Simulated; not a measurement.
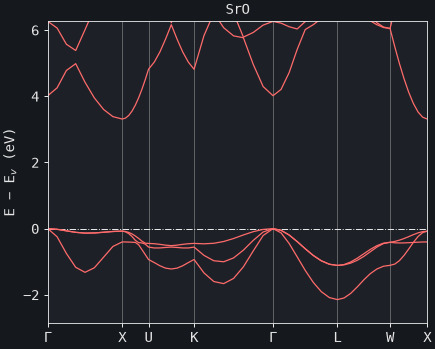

Band structure. Energies are counted from the top of the valence band. The path runs straight from each named point to the next.

### What lattice type does the k path imply?

A face-centred cubic lattice: the path Γ–X–U–K–Γ–L–W–X runs through the special points of its Brillouin zone.

System: SrO, space group Fm-3m, 2 atoms in the cell; a = 3.63 Å, b = 3.63 Å, c = 3.63 Å, α = 60.00°, β = 60.00°, γ = 60.00°.

Computed with an electronic-structure code: DFT, PBE, PAW with the program's default frozen-core files, scalar-relativistic, no spin polarisation, 8×8×8 k mesh, 420 eV cutoff, Fermi-Dirac smearing of 0.02 eV.

### Is there a gap? Give its size, its kind and where the band edges lie.

A wide-gap semiconductor or insulator. The gap along this path is 3.31 eV and indirect, from the valence-band top at Γ to the conduction-band bottom at X; the smallest direct gap is 3.39 eV, at X.

### How many bands meet at the valence-band top?

Three bands meet at the valence-band top at Γ: it is triply degenerate (spin aside).

Time and hardware: the run behind this (2 atoms in its input) took 7.9 s (wall time) on one thread (processor not recorded). Command: `dft run input.yaml --threads 1 --pin off --max-ram 2048MiB --backend cpu --events-out ev --progress --plain --runs-dir out`. The program was a development build.
